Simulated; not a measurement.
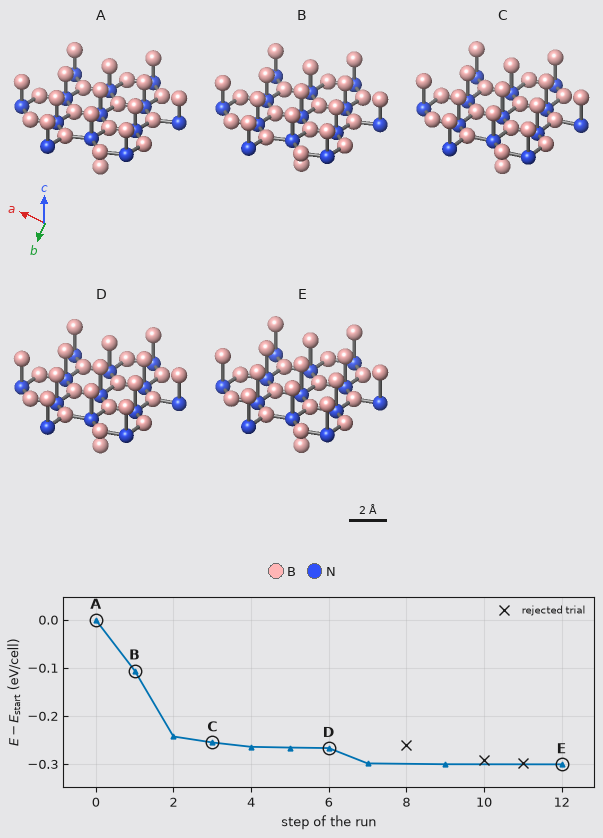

Frames of a constrained relaxation of a slab of composition B₄N₃ (cut from the P6_3/mmc phase), marked on the history of the run. A ball-and-stick model of the atoms within 5.0 Å of the atom that moves most (axes of the 3 × 3 repeat of the cell, outlined in the plane, without the vacuum), seen from a free direction.

Case: B put at a top N site. The slab is the (0 0 1) face of BN with B on it. 2 atoms are held fixed.

All numbers below come from DFT PBE+D3(BJ), scalar-relativistic, plane waves, PAW. Settings: plane-wave cutoff 420 eV; k-point mesh 12 × 12 × 1; occupations gaussian; smearing width 0.05 eV; collinear spin; dipole correction; atoms relaxed in a fixed cell; force threshold 0.03 eV/Å; at most 70 steps.

### What happens along the run?

The largest move is that of a B atom, 0.31 Å along the normal (+c). By element the largest moves are B 0.31 Å, N 0.08 Å. The lattice vectors keep their values. Near-neighbour distances that change, for instance: B–N 1.560 → 1.948 Å. Among the angles between lasting bonds that change: B–N–B 90.0° → 86.6°. The energy falls by 0.300 eV per cell of the calculation in 9 accepted moves (12 points after the start). Largest force component: 2.6 eV/Å at the start, 0.0032 eV/Å at the end. The line search rejected the trial steps at points 8, 10, 11 of the run, counted from 0. The program noted that the starting moments weren't kept. From step 0 to 1: B and N atoms move most (0.18 Å), energy −0.105 eV per cell of the calculation. From step 1 to 3: a B atom moves most (0.15 Å), energy −0.150 eV per cell of the calculation. From step 3 to 6: a B atom moves most (0.08 Å), energy −11.7 meV per cell of the calculation. From step 6 to 12: a B atom moves most (0.17 Å), energy −33.9 meV per cell of the calculation.

| step | E − E(0), meV/atom | largest force component, eV/Å | note |
| --- | --- | --- | --- |
| 0 | 0.00 | 2.6344 |  |
| 1 | -15.05 | 1.7955 |  |
| 2 | -34.64 | 0.6819 |  |
| 3 | -36.41 | 0.3826 |  |
| 4 | -37.71 | 0.1114 |  |
| 5 | -37.93 | 0.0481 |  |
| 6 | -38.08 | 0.0479 |  |
| 7 | -42.63 | 0.1766 |  |
| 8 | -37.17 | 0.2314 | rejected |
| 9 | -42.88 | 0.0479 |  |
| 10 | -41.74 | 0.2101 | rejected |
| 11 | -42.47 | 0.2071 | rejected |
| 12 | -42.92 | 0.0032 |  |

Limits of the set-up: the periodic images lie only 2.5 Å apart, so the values are limited by the cell's size.

Timing: the PBE+D3(BJ) relaxation behind this (7 atoms in its input) took 1.9 min on one thread of AMD EPYC 9R45 (Zen 5), with a peak memory of 0.44 GiB. Command: `dft run input.yaml --threads 1 --pin off --max-ram 2560MiB --backend cpu --events-out ev --progress --plain --runs-dir out`. The host was shared, so the time is rough. The program was a development build.
